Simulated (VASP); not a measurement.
**Run report: HfO2, optical-spectrum calculation (part 2 of 4)**

The same run, continued: HfO2 (P-1, 3 atoms in the cell); Kohn-Sham DFT of a periodic cell, revPBE, DFT+U, spin-orbit coupling, VASP PAW PBE potentials, soft, no spin polarisation (VASP 6.6.1); cutoff 400 eV, 7×7×7 k-mesh, Gaussian smearing of 0.1 eV. The structure derives from an entry of the Crystallography Open Database.

Geometry of the input (Å; fractional positions):
```
0.0622  2.5667  2.5660
2.5267  0.0790  2.5492
2.6218  2.6450  -0.0161
Hf 0.0000  0.0000  0.0000
O  0.7500  0.7500  0.7500
O  0.2500  0.2500  0.2500
```

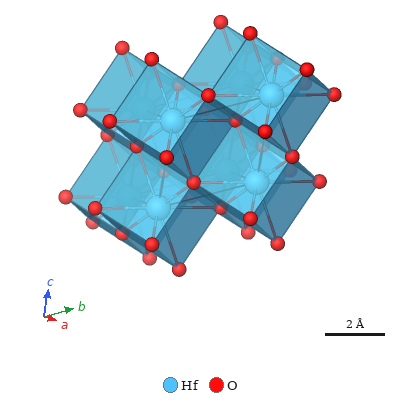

*The input geometry (polyhedral view of the reduced cell, seen slightly off an axis; polyhedra are completed across the faces of the cell).*

### Parts of OUTCAR, continued
```
  o =  0.0545  v = -0.0290 -0.0058 -0.0283  0.0008  0.1258 -0.0158  0.0119  0.0037  0.0036 -0.0429      0.0000 -0.0001 -0.0992  0.0131  0.8589  0.0038  0.0008  0.0580  0.0151 -0.4785
  o =  0.0545  v =  0.0162 -0.0114  0.0100  0.0001 -0.0711 -0.0281 -0.0056 -0.0041 -0.0023 -0.0801      0.0000  0.0036  0.0572  0.0155 -0.4752  0.0068  0.0014  0.1031 -0.0129 -0.8643
  o =  0.0556  v =  0.0234 -0.0058  0.9023  0.0104  0.1072  0.0068 -0.0065  0.3078 -0.0239  0.0342      0.0000 -0.0103 -0.1460 -0.0075 -0.0061 -0.0065 -0.0274 -0.2313  0.0006 -0.0367
  o =  0.0556  v =  0.0094  0.0143  0.3822 -0.0177  0.0501 -0.0169 -0.0029 -0.7520 -0.0127 -0.0816      0.0000  0.0243 -0.0463  0.0161  0.0028  0.0162 -0.0115  0.5196  0.0018  0.0699
  o =  0.1510  v = -0.1701  0.5679 -0.0106  0.5814  0.0030  0.0101 -0.3560 -0.0124 -0.3405  0.0116      0.0000  0.1722  0.0070  0.1030  0.0023 -0.0845 -0.0625 -0.0191 -0.1251 -0.0086
  o =  0.1510  v = -0.0851 -0.0200 -0.0175 -0.0840 -0.0099 -0.0201 -0.1039 -0.0082 -0.0336 -0.0020      0.0000 -0.3608 -0.0145 -0.3528  0.0105  0.1689 -0.5842  0.0097 -0.5895 -0.0033
  o =  0.1718  v =  0.6971 -0.0500 -0.0265  0.0642  0.0030 -0.6262 -0.0080  0.0168 -0.2060 -0.0056      0.0000  0.0657 -0.0021 -0.0264  0.0247 -0.2285 -0.0812  0.0084 -0.0820  0.0210
  o =  0.1718  v = -0.6666 -0.0354  0.0186 -0.2216  0.0019 -0.6549  0.0245  0.0256 -0.0512 -0.0113      0.0000  0.0736 -0.0021  0.0064 -0.0217 -0.2390  0.0789  0.0071 -0.0468  0.0222
  o =  0.1950  v =  0.1233  0.2269  0.0179 -0.1949 -0.0049 -0.1284 -0.6125  0.0022  0.6001 -0.0098      0.0000 -0.1976  0.0123  0.2254  0.0137 -0.0023  0.1924 -0.0117 -0.1256  0.0047
  o =  0.1950  v = -0.1284 -0.6089  0.0020  0.5977 -0.0097 -0.1233 -0.2233 -0.0182  0.1908  0.0046      0.0000 -0.2034  0.0117  0.1364 -0.0049 -0.0022 -0.2017  0.0120  0.2289  0.0138

 number of electron      21.9999998 magnetization       0.0000000      0.0000000      0.0000000

 Free energy of the ion-electron system (eV)
  ---------------------------------------------------
  ext. energy  EPLUGINS =         0.00000000
  ---------------------------------------------------
  free energy    TOTEN  =       -28.01027053 eV

  energy without entropy =      -28.01027053  energy(sigma->0) =      -28.01027053

 E-fermi :   5.1504     XC(G=0): -11.5578     alpha+bet :-12.7979

 val. band max:        4.6609090992   @ k =  -0.1429   0.4286   0.4286
 cond. band min:       8.9772027448   @ k =   0.0000   0.4286   0.4286
 fundamental gap:      4.3162936456
 Fermi energy:         5.1503518300

 k-point     1 :       0.0000    0.0000    0.0000
  band No.  band energies     occupation
      1     -30.5006      1.00000
      2     -30.5006      1.00000
      3     -23.4443      1.00000
      4     -23.4443      1.00000
      5     -23.4184      1.00000
      6     -23.4184      1.00000
      7     -13.9686      1.00000
      8     -13.9686      1.00000
      9     -11.0462      1.00000
     10     -11.0462      1.00000
     11      -0.3861      1.00000
     12      -0.3860      1.00000
     13      -0.3429      1.00000
     14      -0.3429      1.00000
     15      -0.2757      1.00000
     16      -0.2757      1.00000
     17       3.9722      1.00000
     18       3.9722      1.00000
     19       4.0923      1.00000
     20       4.0923      1.00000
     21       4.2086      1.00000
     22       4.2086      1.00000
     23       9.2080      0.00000
     24       9.2080      0.00000
     25       9.3092      0.00000
     26       9.3092      0.00000
     27      10.2841      0.00000
     28      10.2841      0.00000
     29      14.8147      0.00000
     30      14.8147      0.00000
     31      15.1277      0.00000
     32      15.1277      0.00000
     33      15.5789      0.00000
     34      15.5789      0.00000

 k-point     2 :       0.1429    0.0000   -0.0000
  band No.  band energies     occupation
      1     -30.5172      1.00000
      2     -30.5172      1.00000
      3     -23.5037      1.00000
      4     -23.5037      1.00000
      5     -23.4490      1.00000
      6     -23.4490      1.00000
      7     -13.6942      1.00000
      8     -13.6942      1.00000
      9     -11.2514      1.00000
     10     -11.2514      1.00000
     11      -0.1893      1.00000
     12      -0.1893      1.00000
     13      -0.1234      1.00000
     14      -0.1234      1.00000
     15       0.1877      1.00000
     16       0.1877      1.00000
     17       3.4325      1.00000
     18       3.4325      1.00000
     19       3.7255      1.00000
     20       3.7255      1.00000
     21       3.8426      1.00000
     22       3.8426      1.00000
     23       9.5438      0.00000
     24       9.5438      0.00000
     25       9.6249      0.00000
     26       9.6249      0.00000
     27      11.0474      0.00000
     28      11.0474      0.00000
     29      14.4223      0.00000
     30      14.4223      0.00000
     31      14.6038      0.00000
     32      14.6038      0.00000
     33      15.0854      0.00000
     34      15.0854      0.00000

 k-point     3 :       0.2857    0.0000    0.0000
  band No.  band energies     occupation
      1     -30.5545      1.00000
      2     -30.5545      1.00000
      3     -23.6689      1.00000
      4     -23.6689      1.00000
      5     -23.4748      1.00000
      6     -23.4748      1.00000
      7     -13.0990      1.00000
      8     -13.0990      1.00000
      9     -11.6168      1.00000
     10     -11.6168      1.00000
     11       0.2695      1.00000
     12       0.2695      1.00000
     13       0.3261      1.00000
     14       0.3261      1.00000
     15       1.2231      1.00000
     16       1.2231      1.00000
     17       2.3716      1.00000
     18       2.3716      1.00000
     19       3.1369      1.00000
     20       3.1369      1.00000
     21       3.2716      1.00000
     22       3.2716      1.00000
     23       9.8659      0.00000
     24       9.8659      0.00000
     25      10.1147      0.00000
     26      10.1147      0.00000
     27      11.6723      0.00000
     28      11.6723      0.00000
     29      13.9568      0.00000
     30      13.9568      0.00000
     31      14.3368      0.00000
     32      14.3368      0.00000
     33      14.6099      0.00000
     34      14.6099      0.00000

 k-point     4 :       0.4286   -0.0000    0.0000
  band No.  band energies     occupation
      1     -30.5844      1.00000
      2     -30.5844      1.00000
      3     -23.7927      1.00000
      4     -23.7927      1.00000
      5     -23.4944      1.00000
      6     -23.4944      1.00000
      7     -12.7414      1.00000
      8     -12.7414      1.00000
      9     -11.7169      1.00000
     10     -11.7169      1.00000
     11       0.6357      1.00000
     12       0.6357      1.00000
     13       0.7060      1.00000
     14       0.7060      1.00000
     15       1.6435      1.00000
     16       1.6435      1.00000
     17       1.9247      1.00000
     18       1.9247      1.00000
     19       2.7772      1.00000
     20       2.7772      1.00000
     21       2.9988      1.00000
     22       2.9988      1.00000
     23       9.7806      0.00000
     24       9.7806      0.00000
     25      10.2035      0.00000
     26      10.2035      0.00000
     27      11.9007      0.00000
     28      11.9007      0.00000
     29      13.7493      0.00000
     30      13.7493      0.00000
     31      14.0309      0.00000
     32      14.0309      0.00000
     33      14.4295      0.00000
     34      14.4295      0.00000

 k-point     5 :      -0.0000    0.1429    0.0000
  band No.  band energies     occupation
      1     -30.5179      1.00000
      2     -30.5179      1.00000
      3     -23.5054      1.00000
      4     -23.5054      1.00000
      5     -23.4508      1.00000
      6     -23.4508      1.00000
      7     -13.6831      1.00000
      8     -13.6831      1.00000
      9     -11.2613      1.00000
     10     -11.2613      1.00000
     11      -0.1832      1.00000
     12      -0.1832      1.00000
     13      -0.1288      1.00000
     14      -0.1288      1.00000
     15       0.2135      1.00000
     16       0.2135      1.00000
     17       3.4176      1.00000
     18       3.4176      1.00000
     19       3.7086      1.00000
     20       3.7086      1.00000
     21       3.8334      1.00000
     22       3.8334      1.00000
     23       9.5613      0.00000
     24       9.5613      0.00000
     25       9.6341      0.00000
     26       9.6341      0.00000
     27      11.0362      0.00000
     28      11.0362      0.00000
     29      14.4614      0.00000
     30      14.4614      0.00000
     31      14.6760      0.00000
     32      14.6760      0.00000
     33      15.0443      0.00000
     34      15.0443      0.00000

 [... the levels of 18 k-points are left out ...]

 k-point    24 :      -0.2857    0.4286    0.0000
  band No.  band energies     occupation
      1     -30.6047      1.00000
      2     -30.6047      1.00000
      3     -23.7888      1.00000
      4     -23.7888      1.00000
      5     -23.6154      1.00000
      6     -23.6154      1.00000
      7     -12.2459      1.00000
      8     -12.2459      1.00000
      9     -11.9230      1.00000
     10     -11.9230      1.00000
     11      -0.5323      1.00000
     12      -0.5323      1.00000
     13       0.7153      1.00000
     14       0.7153      1.00000
     15       1.1390      1.00000
     16       1.1390      1.00000
     17       2.8824      1.00000
     18       2.8824      1.00000
     19       3.2151      1.00000
     20       3.2151      1.00000
     21       3.9804      1.00000
     22       3.9804      1.00000
     23       9.7026      0.00000
     24       9.7026      0.00000
     25      10.5071      0.00000
     26      10.5071      0.00000
     27      12.0320      0.00000
     28      12.0320      0.00000
     29      12.7486      0.00000
     30      12.7486      0.00000
     31      13.1218      0.00000
     32      13.1218      0.00000
     33      16.4130      0.00000
     34      16.4130      0.00000

 [... further k-points ...]

 [bands above 34 left out]

------------------------ aborting loop because EDIFF is reached ----------------------------------------

  FORCE on cell =-STRESS in cart. coord.  units (eV):
  Direction    XX          YY          ZZ          XY          YZ          ZX
  --------------------------------------------------------------------------------------
  -------------------------------------------------------------------------------------
  Total        1.8808307      1.0457306      1.0387704     -1.3086289     -0.0907101      0.2775509
  in kB       90.0706765     50.0787565     49.7454399    -62.6686353     -4.3439950     13.2915714
  external PRESSURE =      63.2982910 kB  Pullay stress =       0.0000000 kB

 VOLUME and BASIS-vectors are now :
 -----------------------------------------------------------------------------
  energy-cutoff  :      400.00
  volume of cell :       33.46
      direct lattice vectors                 reciprocal lattice vectors
     0.062208000  2.566666000  2.566011000    -0.201570670  0.200985084  0.193560249
     2.526685000  0.079041000  2.549178000     0.204098859 -0.201117954  0.196221307
     2.621830000  2.644978000 -0.016104000     0.189503432  0.189050715 -0.193693119

 POSITION                                       TOTAL-FORCE (eV/Angst)
 -----------------------------------------------------------------------------------
      0.00000      0.00000      0.00000         0.000000     -0.000000      0.000000
      3.90804      3.96801      3.82431         0.040239     -0.097003      0.446622
      1.30268      1.32267      1.27477        -0.040239      0.097003     -0.446622
 -----------------------------------------------------------------------------------
    total drift:                                0.000000      0.000000      0.000000

  FREE ENERGIE OF THE ION-ELECTRON SYSTEM (eV)
  ---------------------------------------------------
  free  energy   TOTEN  =       -28.0102705265 eV

  energy  without entropy=      -28.0102705265  energy(sigma->0) =      -28.01027053

 electrical conductivity sigma (Mega S m-1) (frequency dependency in vasprun.xml)
  --------------------------------------------------------------------------------------
       0.000      -0.000       0.000
      -0.000       0.000       0.000
       0.000       0.000       0.000

  frequency dependent IMAGINARY DIELECTRIC FUNCTION (independent particle, no local field effects) density-density
     E(ev)      X         Y         Z        XY        YZ        ZX
  --------------------------------------------------------------------------------------------------------------
     0.00000     0.00000    -0.00000     0.00000     0.00000     0.00000    -0.00000
     0.91230     0.00000     0.00000     0.00000    -0.00004     0.00006     0.00005
     1.82459     0.00000     0.00000     0.00000    -0.00002     0.00003     0.00002
     2.73689     0.00000     0.00000     0.00000    -0.00001     0.00002     0.00002
     3.64918     0.00000     0.00000     0.00000    -0.00001     0.00001     0.00001
     4.56148     0.03554     0.05263     0.08323     0.00622    -0.00829    -0.00280
     5.47377     3.98151     3.43524     3.40830     0.01764    -0.05602    -0.06303
     6.38607     2.68999     3.41497     3.17901    -0.48487    -0.05260    -0.00849
     7.29836     6.63213     8.03760     5.25382     1.49355    -0.11606    -0.63971
     8.21066     9.42102     9.13070     8.85523     0.19777    -0.18866     0.14791
     9.12295     8.93127     7.76766     7.33756     0.42284     0.21144     0.80690
    10.03525     6.22236     5.53634     4.99017    -1.72627    -0.07918     0.49910
    10.94754     3.93123     3.62115     3.03275    -0.79190    -0.23631    -0.09805
    11.85984     3.96968     3.82167     3.71817    -0.48222    -0.00937    -0.00493
    12.77214     1.55367     1.56610     1.78676     0.02382     0.06350     0.05461
    13.68443     1.29478     1.24514     1.52397    -0.14645    -0.06009     0.02928
    14.59673     1.56242     1.44473     1.31999    -0.23836    -0.09026     0.03812
    15.50902     0.43322     0.43590     0.41947    -0.00014     0.02103    -0.00568
    16.42132     0.74706     0.80659     0.70649     0.04322    -0.02524    -0.00460
    17.33361     1.05082     1.14303     1.17716    -0.04167    -0.04307     0.07834
    18.24591     0.41531     0.42055     0.50609     0.11672    -0.02190    -0.04006
    19.15820     0.95470     0.83586     0.74652    -0.04586    -0.05768     0.07650
    20.07050     1.71942     1.20664     1.01321    -0.25414    -0.01053     0.13184
    20.98279     1.36719     1.33805     2.20159     0.33316     0.00438    -0.07154
    21.89509     1.85638     1.79560     1.87524     0.07057    -0.05456    -0.00528
    22.80738     0.94781     0.85377     1.32362     0.00676    -0.03078     0.02675
    23.71968     0.74999     0.70944     0.95129     0.04828     0.01213     0.04818
    24.63198     0.89655     1.00585     1.28041    -0.12061     0.01081     0.01434
    25.54427     0.86420     0.79632     0.99163     0.02146    -0.03014     0.00115
    26.45657     0.85880     0.72905     0.57259    -0.00937     0.02267     0.00441
    27.36886     0.57189     0.48338     0.51556     0.02013     0.01478     0.03793
    28.28116     0.45812     0.43591     0.40214    -0.01663     0.02049     0.03358
    29.19345     0.49858     0.54172     0.50205    -0.06082    -0.00869     0.04599
    30.10575     0.38580     0.34347     0.41997    -0.13286    -0.02106     0.01828
    31.01804     0.43960     0.39995     0.36310     0.08161    -0.01787    -0.02618
    31.93034     0.29410     0.29821     0.30134    -0.00250     0.02294    -0.03000
    32.84263     0.36690     0.40925     0.42934    -0.04254    -0.00879     0.00571
    33.75493     1.43722     1.44485     1.52823    -0.13484    -0.00597     0.02417
    34.66722     0.23356     0.23902     0.21769     0.03007    -0.01608     0.00331
    35.57952     1.62785     1.54752     1.45097     0.71489     0.08853     0.05949
    36.49181     0.92140     0.88386     0.81068     0.12824     0.03319    -0.01693
    37.40411     1.37594     1.39471     1.50991     0.00870     0.00493    -0.00498
    38.31641     0.63982     0.62425     0.64485    -0.14876    -0.02938     0.05552
    39.22870     0.20984     0.20052     0.15970    -0.00913    -0.02271     0.01647
    40.14100     1.63091     1.43524     1.39142     0.18658     0.00699    -0.05548
    41.05329     4.52444     4.61262     4.73556     0.13143    -0.00680    -0.04585
    41.96559     0.21997     0.19766     0.19804    -0.03257    -0.00750     0.02035
    42.87788     0.50982     0.47966     0.49284     0.10622    -0.01833    -0.00066
    43.79018     0.45305     0.44735     0.45831     0.05484     0.00835    -0.01391
    44.70247     0.33871     0.35479     0.31513    -0.05946     0.00829    -0.01151
    45.61477     0.14199     0.15973     0.18176    -0.05255    -0.00962     0.02053
    46.52706     0.07740     0.07540     0.10805    -0.01881     0.00881    -0.00902
    47.43936     0.11932     0.12806     0.13284    -0.03710     0.00110     0.01667
    48.35165     0.07401     0.07222     0.07054    -0.00882    -0.00167     0.00405
```

Run time: the VASP run behind this (3 atoms in its input) needed 5.3 min of wall time on one MPI rank of Intel Xeon Platinum 8559C (Emerald Rapids). Command: `mpirun -np 1 vasp_ncl > vasp.out`. The host was shared, so the time is rough.
